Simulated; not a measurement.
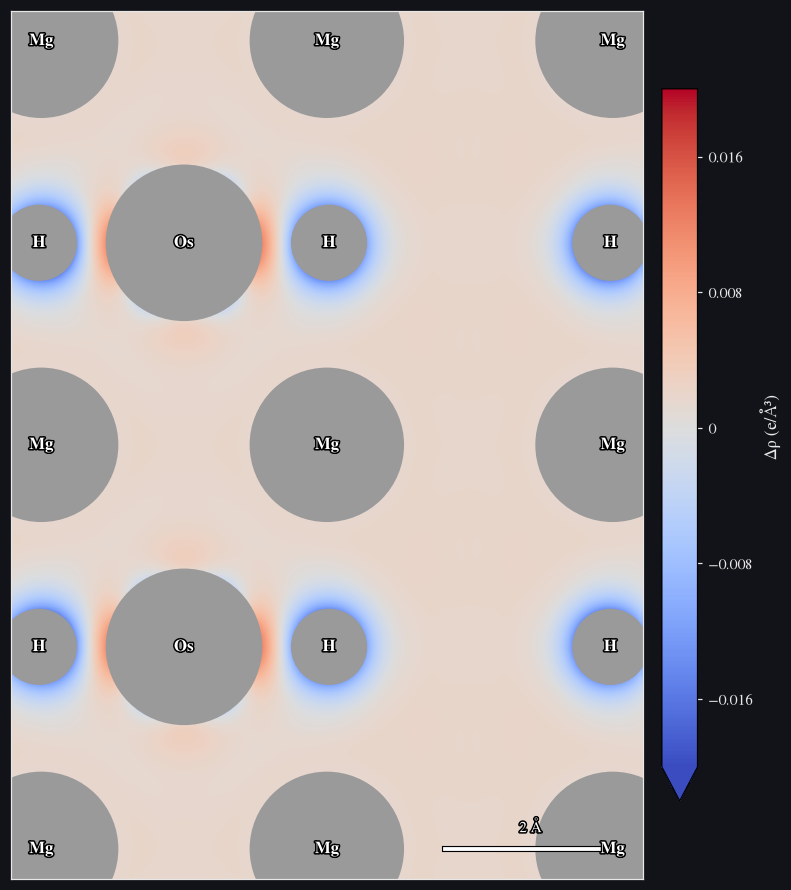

Mg2H6Os: difference of two self-consistent densities at the same geometry, ρ(PBEsol) − ρ(PBE), on the (011) plane of the conventional cell. Grey discs cover the cores, where the PAW densities can't be compared. Cores are masked to 0.9 Å (Mg), 0.4 Å (H) and 0.9 Å (Os).

Space group Fm-3m. Spin-orbit coupling, left out here, splits and shifts the levels of such heavy elements, by tenths of an eV up to several eV. The cell comes from a database of computed structures, not from a measurement.

Both runs: unnamed code, scalar-relativistic, plane waves and PAW, same cutoff, k-points and PAW files (made with PBE).

Question: What differs between the two levels of theory?

Answer: Against PBE, and outside the masked cores, the largest gain lies in the shortest H–Os contact, between the masked cores, and the largest loss lies at the edge of the masked core of H.
- Bader charges are Mg +1.66, H −0.47 and Os −0.53 e with PBE and Mg +1.66, H −0.44 and Os −0.65 e with PBEsol.
- At this volume the pressure is 3 GPa with PBE and 0 GPa with PBEsol.
- The gap on the mesh is 3.38 eV with PBE and 3.28 eV with PBEsol.

Run times: 54 s (PBEsol) and 54 s (base cell), on 2 threads of Arm Neoverse N1, with other jobs on the host.
